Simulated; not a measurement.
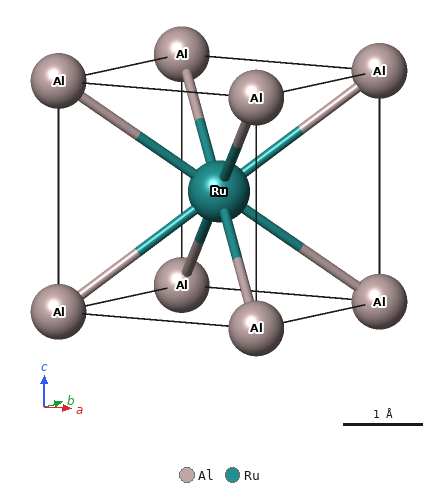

**Figure 1.** The structure as given in the input (ball-and-stick view of the cell of the calculation, seen at an oblique angle).

# AlRu: phonon calculation

AlRu (Pm-3m, 2 atoms in the cell), computed with DFT LDA, scalar-relativistic, plane waves, PAW, no spin polarisation.

The structure derives from an entry of the Crystallography Open Database. It belongs to a series of runs on one base structure; here: phonons at rest.

### Output
```
Engine: dft, x86_64-unknown-linux-gnu
Pseudopotentials: kind: paw
Pseudopotential: Al, paw, valence charge 3, recommended cutoff 420 eV (normal), Al.paw
Pseudopotential: Ru, paw, valence charge 16, recommended cutoff 420 eV (normal), Ru.paw
Functional definition: SPW92
  exchange = slater_x
  correlation = pw_c
Crystal: 2 atoms, lattice volume = 25.820 Å³
Basis set: ecut = 420 eV, 485 PW (Γ), exchange–correlation on 40×40×40 points (8 copies of the dense FFT grid, shifted against one another)
Bands: 14, of which v1, the nominal top of the filled ones, is band 10 counted from 1 (9 counted from 0)
Symmetry: 48 space group operations
k-points: 288 of 2744 (irreducible under 8 space group operations, time reversal used)
Non-local potential: Al, projectors of the file, l = 0: 2, l = 1: 2, l = 2: 1
Non-local potential: Ru, projectors of the file, l = 0: 3, l = 1: 2, l = 2: 2, l = 3: 1
PAW form: soft (Blöchl's): semilocal exchange-correlation on the pseudo side does not see the compensation charge
PAW frozen core: Al, regenerated for the run's functional, and the local potential with it (the file was generated under x = pbe(κ = 0.804, μ = 0.2195149727645171), c = pbe(β = 0.06672455060314922))
PAW frozen core: Ru, regenerated for the run's functional, and the local potential with it (the file was generated under x = pbe(κ = 0.804, μ = 0.2195149727645171), c = pbe(β = 0.06672455060314922))
PAW one-centre angular grid: Al, 110 points (default); XC on 64 Gauss nodes
PAW one-centre angular grid: Ru, 590 points (default); XC on 64 Gauss nodes
Initial density: superposition of atomic densities (neutral atoms: chi_scale 0, normalization atom), corrected by the library's trained network
Initial wavefunctions: pseudopotential atomic-orbital guess
Functional: x = slater, c = lda
SCF iter   1: F=—  HF=-6272.519332 eV  |F-HF|=—  |Δ(HF+E_count)|=         —  Δρ=8.50e-3  dr2=1.72e-2  ethr=1.77e-3  ⟨swp⟩=5.0  Hψ=20820  notcnv=0
preconditioner: auto → none  [metal: Δε(μ)=0.004 eV  Ē_g=9.159 eV  σ=0.150 eV  W_gap=0.01  n_scr=6 (ndim 8)  ℏωp=24.2 eV  f_vac=0.000  D(μ)=1.51/eV (n_scr^D=18)  sad-step TF]
SCF iter   2: F=—  HF=-6272.517214 eV  |F-HF|=—  |Δ(HF+E_count)|=   2.12e-3  Δρ=4.92e-3  dr2=6.81e-3  ethr=9.03e-5  ⟨swp⟩=1.3  Hψ=6426  notcnv=0
SCF iter   3: F=—  HF=-6272.515683 eV  |F-HF|=—  |Δ(HF+E_count)|=   1.53e-3  Δρ=5.10e-4  dr2=5.43e-5  ethr=3.58e-5  ⟨swp⟩=2.3  Hψ=5850  notcnv=0
SCF iter   4: F=—  HF=-6272.515675 eV  |F-HF|=—  |Δ(HF+E_count)|=   7.42e-6  Δρ=1.45e-4  dr2=3.75e-6  ethr=2.86e-7  ⟨swp⟩=2.1  Hψ=5854  notcnv=0
SCF iter   5: F=—  HF=-6272.515672 eV  |F-HF|=—  |Δ(HF+E_count)|=   3.46e-6  Δρ=1.35e-5  dr2=1.63e-8  ethr=1.97e-8  ⟨swp⟩=2.8  Hψ=6616  notcnv=0
SCF iter   6: F=—  HF=-6272.515673 eV  |F-HF|=—  |Δ(HF+E_count)|=   7.79e-7  Δρ=2.67e-6  dr2=2.77e-10  ethr=8.60e-11  ⟨swp⟩=2.4  Hψ=6105  notcnv=0
SCF iter   7: F=-6272.515673 eV  HF=-6272.515673 eV  |F-HF|=1.82e-12  |Δ(HF+E_count)|=  3.27e-11  Δρ=2.14e-7  dr2=1.82e-12  ethr=1.00e-12  ⟨swp⟩=5.2  Hψ=16868  notcnv=0
SCF 1 converged in 7 iterations: F = -6272.515673 eV  dr2 = 1.82e-12
  greatest PAW one-centre occupation: 1.000 electrons in one spin orbital (limit 2), on the Ru atom at site 1 (counted from 0), in its partial waves of l = 0
DFPT response loops at Γ: preconditioner auto → Kerker (q_TF=auto, 2.592 Å⁻¹) (partly filled bands, converged f_vac=0.000); β = 1.00, the filter's whole step (`scf.mixing.beta` (0.50) is not read by the response loops under this deck's `scf.mixing.preconditioner`; to damp them name `kerker` or `kerker_dos`, under which they read `scf.mixing.beta`, and type it under 1.00, their step now; both keys bind the ground state too); Broyden in place of MSR1
SCF converged after 7 iterations
Free energy (F): -6272.515673 eV
Harris-Foulkes:  -6272.515673 eV  (|F-HF|=1.82e-12)
Internal energy: -6272.405910 eV  (E = F + TS)
E sigma→0 (E₀):  -6272.460791 eV
Entropy (-TS):   -0.109763 eV (-54.881 meV/atom)
Fermi energy:    16.580383 eV
--- Per-component energies (eV) ---
  E_band       = -112.097309
  E_kinetic    = 545.258188
  E_local      = -1769.254888  (includes V_loc(G=0)·N_el)
  E_nonlocal   = 360.997875
  E_hartree    = 626.483710
  E_xc         = -231.458030
  E_vxc        = -271.533447  (∫ρ·V_xc dr)
  E_paw        = -3785.977283  (= ΣΔE_a)
  E_vpaw       = -230.532253  (= ΣTr[D̂ρ^β])
  E_aug_tail   = -0.000233  (compensation charges beyond the density's cutoff)
  E_ewald      = -2019.082651
  E_core_change = 0.627401  (= ΣΔE_core)
  E_smearing   = -0.109763  (= −TS)
  E_closure    = -0.000000  (closes the sum)
  Σ components = -6272.515673   (vs F -6272.515673, Δ=0.00e0)
--- Band table (eV; the first three rows and the last of 288) ---
  k-point 0: bands = ["-55.1224", "-25.1233", "-25.1233", "-25.1233", "6.6758", "12.7599", "12.7599", "16.7461", "16.7461", "16.7461", "22.7486", "22.7486", "22.7486", "27.7462"]
  k-point 1: bands = ["-55.1214", "-25.1355", "-25.1223", "-25.1223", "6.7769", "12.7958", "12.7991", "16.6152", "16.6152", "16.7592", "22.2671", "22.9532", "22.9532", "27.5042"]
  k-point 2: bands = ["-55.1188", "-25.1695", "-25.1195", "-25.1195", "7.0751", "12.8888", "12.8988", "16.2823", "16.2823", "16.7961", "21.2402", "23.5068", "23.5068", "26.8787"]
  k-point 287: bands = ["-55.0670", "-25.3079", "-25.3079", "-25.3079", "11.7255", "11.7255", "11.7255", "18.2535", "18.2535", "19.2518", "20.7508", "20.7508", "20.7508", "25.4640"]
--- Phonons (Γ-DFPT): 2 representative perturbations + reference, on 288 of 2744 k-points (Σ response iterations 6) ---
  k mesh reduced under 8 symmetry operations, with k and −k counted as one. Each operation leaves every solved perturbation unchanged. A smaller set is not used because it would not reduce the number of displacements times k-points to solve
  ASR residual: 3.841e-4 → 0.000e0 eV/Å²; symmetrization residual: 4.158e-6 eV/Å²
  ASR residual per site (eV/Å²): 1.20e-6 3.84e-4
  Γ frequencies (cm⁻¹): 0.00 0.00 0.00 323.50 323.50 323.50
  non-analytic LO–TO correction: not included (Born effective charges unavailable; polar crystals: no LO–TO splitting at Γ)
```

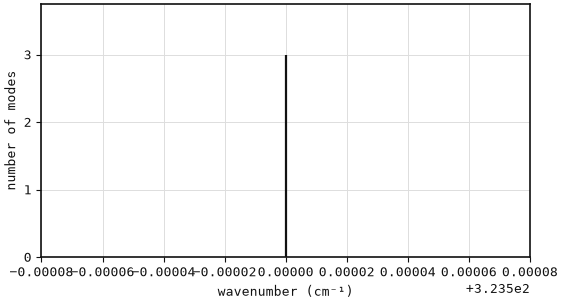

**Figure 2.** Optical phonons at the zone centre (no LO–TO term); neighbouring modes closer than 3 cm⁻¹ are counted in one stick. 3 modes from 324 to 324 cm⁻¹, none imaginary.

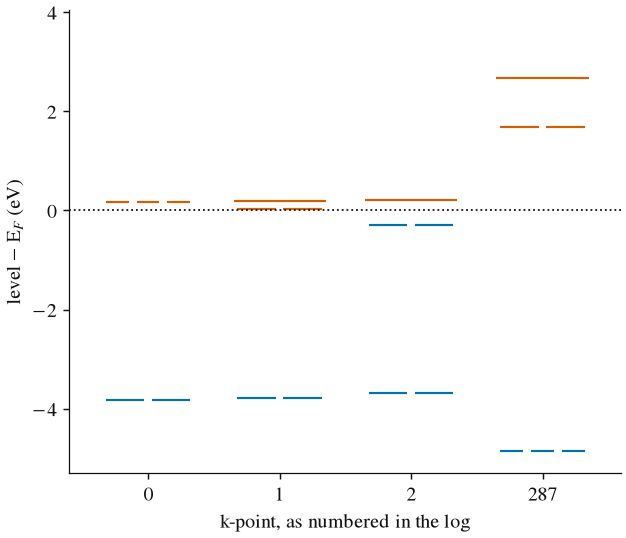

**Figure 3.** Kohn–Sham levels near the Fermi level (dotted) at the few k-points that the log prints; levels within 0.02 eV of each other stand side by side. The system is metallic on the full mesh.

The run was set up as follows.

### Input
```yaml
crystal:
  lattice:
    - [2.9556565221, 0.0, 0.0]
    - [0.0, 2.9556565221, 0.0]
    - [0.0, 0.0, 2.9556565221]
  atoms:
    - { symbol: Al, position: [0.0, 0.0, 0.0] }
    - { symbol: Ru, position: [0.5, 0.5, 0.5] }
basis:
  ecutwfc: 420
kpoints:
  mp_grid: { grid: [14, 14, 14] }
hamiltonian:
  xc: lda
scf:
  occupations: { method: fermi_dirac, width: 0.15 }
output:
  eigenvalues: true
phonons:
  method: dfpt
  eigenvectors: true
```

Run as:
```bash
dft run input.yaml --threads 1 --pin off --max-ram 3072MiB --backend cpu --events-out ev --progress --plain --runs-dir out
```

### Summary

```tsv
quantity	value
outcome	converged
space group (tolerance 0.01 Å)	Pm-3m (221)
electrons treated	19
free energy	−6272.5157 eV
Fermi energy	16.580 eV
gap on the k-point mesh	none (metallic)
hardware	1 thread of Intel Xeon @ 2.50GHz (Skylake/Cascade Lake), 189 GiB of memory available, shared host
wall time	69 s
peak memory	0.59 GiB
```

### Notes

Results are sensitive to the k-point mesh.
